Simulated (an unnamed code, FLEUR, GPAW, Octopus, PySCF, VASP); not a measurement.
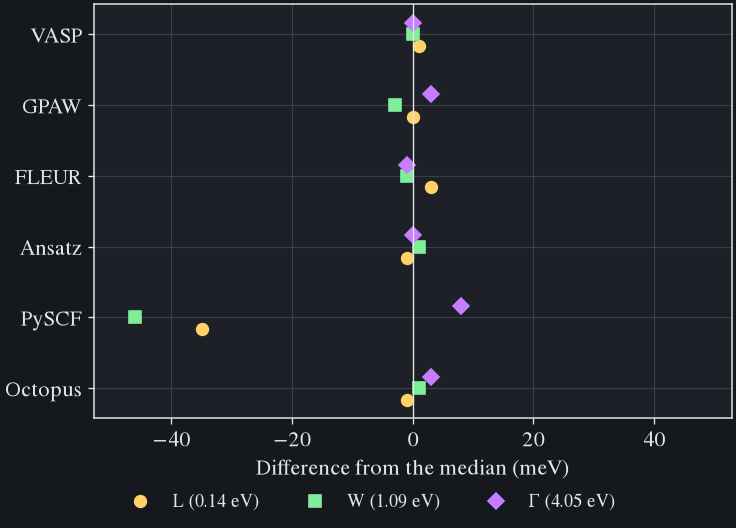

Lowest conduction level at each named k point, counted from the valence-band top at L, for rocksalt GeSe, space group Fm-3m (No. 225), 2 atoms in the primitive cell; cubic a = 5.617 Å. Six programs ran PBE (no spin polarisation, no spin-orbit coupling) on the same cell and 8×8×8 k mesh. The plot shows each result less the median of the plane-wave, real-space and all-electron runs, which the legend gives.

Question: How well do the programs agree?

Answer: The plane-wave, real-space and all-electron programs (unnamed code, FLEUR, VASP, GPAW and Octopus) agree within 5 meV at these points; their potentials differ as well, also in the shells treated as valence. PySCF departs by up to −46 meV (at W). At a point that isn't plotted the departure is larger: +1691 meV for PySCF at X.

| program | kind | valence electrons | L (eV) | W (eV) | Γ (eV) |
| --- | --- | --- | --- | --- | --- |
| Octopus | real-space grid | 30 | 0.136 | 1.088 | 4.053 |
| PySCF | local basis | 10 | 0.102 | 1.041 | 4.058 |
| unnamed code | plane waves | 30 | 0.136 | 1.088 | 4.050 |
| FLEUR | all-electron | – | 0.140 | 1.086 | 4.049 |
| GPAW | plane waves | 10 | 0.137 | 1.084 | 4.053 |
| VASP | plane waves | 20 | 0.138 | 1.087 | 4.050 |

Settings. pseudodojo_pbe (PseudoDojo 0.5, PBE), Fermi-Dirac smearing of 0.05 eV (Octopus 16.4). DZVP-MOLOPT-SR/GTH-PBE (potentials made for PBE), 8×8×8 k mesh in the self-consistent step, Fermi-Dirac smearing of 0.05 eV (PySCF 2.14.0). Unnamed-code PAW, 420 eV cutoff, Fermi-Dirac smearing of 0.05 eV (unnamed code). all-electron, Fermi-Dirac smearing of 0.05 eV (FLEUR MaX-R8.1 (later development tree)). GPAW PAW data sets (gpaw-data 1.2.1), 600 eV cutoff, Fermi-Dirac smearing of 0.05 eV (GPAW 26.7.0). VASP PAW PBE potentials, release 64 (Se, Ge_d), 520 eV cutoff, Fermi-Dirac smearing of 0.05 eV (VASP 6.6.1).

Spin-orbit coupling is left out, which matters for Se and Ge. LDA, GGA and most meta-GGA functionals understate gaps. The usual form of GeSe is layered orthorhombic. PySCF: the basis of atomic orbitals isn't converged, which shifts gaps and empty levels.

Run times:

- unnamed code: 1.1 s of wall time on 1 thread of an Intel Xeon at 2.3 GHz, started by `dft run input.yaml --threads 1 --pin off --max-ram 3584MiB --backend cpu --events-out ev --progress --plain --runs-dir out`.
- FLEUR: on 1 thread of an Arm Neoverse V2, started by `inpgen -f crystal.txt -profile fastHighL; fleur_MPI`.
- VASP: on 1 core of an Intel Xeon Platinum 8488C (Sapphire Rapids), started by `mpirun -np 1 vasp_std > vasp.out`.
- GPAW: on 1 thread of an Arm Neoverse V2, started by `OMP_NUM_THREADS=1 python run.py`.
- Octopus: on 1 thread of an Arm Neoverse V1, started by `OMP_NUM_THREADS=1 octopus > out.log`.
- PySCF: on 4 threads of an AMD EPYC 9R45 (Zen 5), started by `OMP_NUM_THREADS=4 python -u run.py > log`.

Timed once on a shared host, so it is rough. A run may also have computed things that aren't shown. The unnamed code was a development build.
